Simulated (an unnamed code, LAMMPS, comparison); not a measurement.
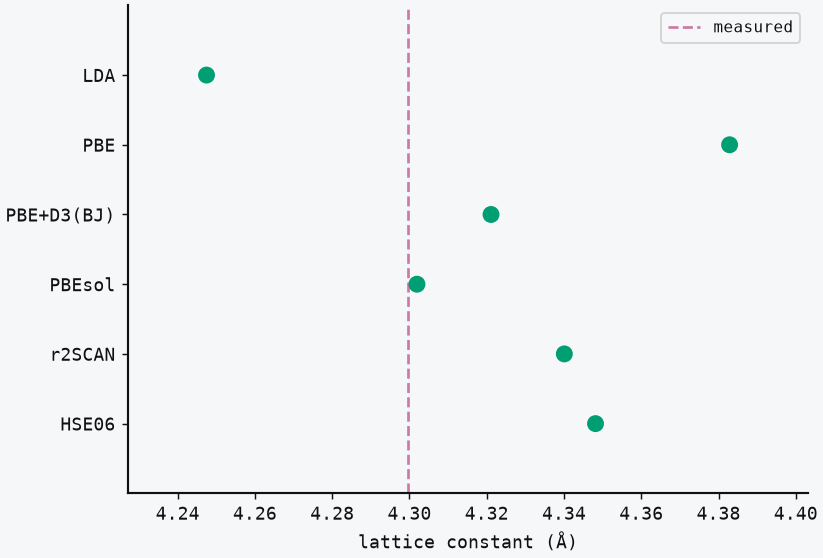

The picture above shows the lattice constant a (P6_3mc, standard setting) by several levels of theory beside the measured value for CdSe (wurtzite), space group P6_3mc (No. 186).

How it was computed, with the unnamed code: density functional and related methods for the ideal system with static nuclei, beside a published experiment.

The measurement: X-ray total scattering PDF refinement; bulk CdSe powder, reprocessed earlier synchrotron data.

Settings: LDA: 420 eV, k mesh 9×9×6, own relaxed cell; PBE: 420 eV, k mesh 9×9×6, own relaxed cell; PBE+D3(BJ): 420 eV, k mesh 9×9×6, own relaxed cell; PBEsol: 420 eV, k mesh 9×9×6, own relaxed cell; r2SCAN: 500 eV, k mesh 9×9×4, own relaxed cell; HSE06: 420 eV, k mesh 6×6×2, own relaxed cell.

Question: What is the measured value?

Answer: The measured value is 4.2996 Å.

Question: Which level comes nearest, and how far is each from the measurement?

Answer: Nearest: PBEsol. From nearest to farthest: PBEsol 4.302 (+0.1 %); PBE+D3(BJ) 4.321 (+0.5 %); r2SCAN 4.340 (+0.9 %); HSE06 4.348 (+1.1 %); LDA 4.247 (−1.2 %); PBE 4.383 (+1.9 %) (values in Å).

Question: Do the levels err to one side?

Answer: The measurement lies within the span of the levels: LDA falls short and PBE overshoots, the usual pattern of over- and underbinding.

Caveats: about the measurement: bulk sample; PDF refinement value without reported uncertainty; measurement temperature not stated in passage; about the measurement and the calculation: same hexagonal a axis of wurtzite CdSe; measured at an unstated temperature, computed for static nuclei; runs made as convergence tests (coarser mesh, lower cutoff, thinner slab) are left out here.

Notes kept with the whole set of runs made for this paper; some concern runs or levels that aren't shown here:
- Warning in the output of PBE, cutoff lowered to 240 eV probe on 6×6×4, PBE, cutoff lowered to 240 eV relax on 9×9×4, PBE, cutoff lowered to 240 eV relax on 9×9×6, PBE, cutoff lowered to 240 eV tight on 9×9×6: Warning: basis.ecutwfc = 240 eV is below the records' recommended 420 eV, and the density's cutoff is lower with it unless basis.ecutrho_ratio is high enough to keep the records' density cutoff: compare with a run at a higher cutoff
- Levels with a program named in square brackets are cheap methods (force fields, semi-empirical and tight-binding models, small bases), run as shipped; force fields were fitted by their makers to measured properties of such substances, so their agreement is no prediction.
- The levels marked 'coarse k mesh' or 'cutoff lowered' are unconverged on purpose, to show what the saving costs.
- The runs used are flagged as follows: the cutoff lies below the one recommended for the datasets (PBE, cutoff lowered to 240 eV probe on 6×6×4, PBE, cutoff lowered to 240 eV relax on 9×9×4, PBE, cutoff lowered to 240 eV relax on 9×9×6, PBE, cutoff lowered to 240 eV tight on 9×9×6).
- A check of the database entry that serves as start cell says: inner coordinate of an old entry. It is no reference to that extent; relaxed levels don't depend on it.
- Finished on this crystal but giving none of the quantities compared: PBEsol+SOC, G0W0 on PBE, HSE06+SOC, LC-wPBE.
- A G0W0 on PBE run 'gw' ended as timeout; a repeat with other settings finished and is the one used.

Time and hardware (inputs of 4 atoms; wall time, on 1 to 4 threads of various AMD EPYC, Arm Neoverse and Intel Xeon processors): PBEsol single point in the unnamed code, 1 s on 4 threads; PBE single point in the unnamed code (2 runs), 4 to 7.8 s each on one thread; PBEsol cell relaxation in the unnamed code (2 runs), 6.3 to 9.9 s each on 4 threads; r2SCAN cell relaxation in the unnamed code, 24 s on 4 threads; PBE cell relaxation in the unnamed code (7 runs), 15 s to 8 min each on 1 to 2 threads; PBE+D3(BJ) cell relaxation in the unnamed code, 61 s on 2 threads. Each time covers all that its run computed. The hosts were shared, so the times are rough. The unnamed code was a development build.
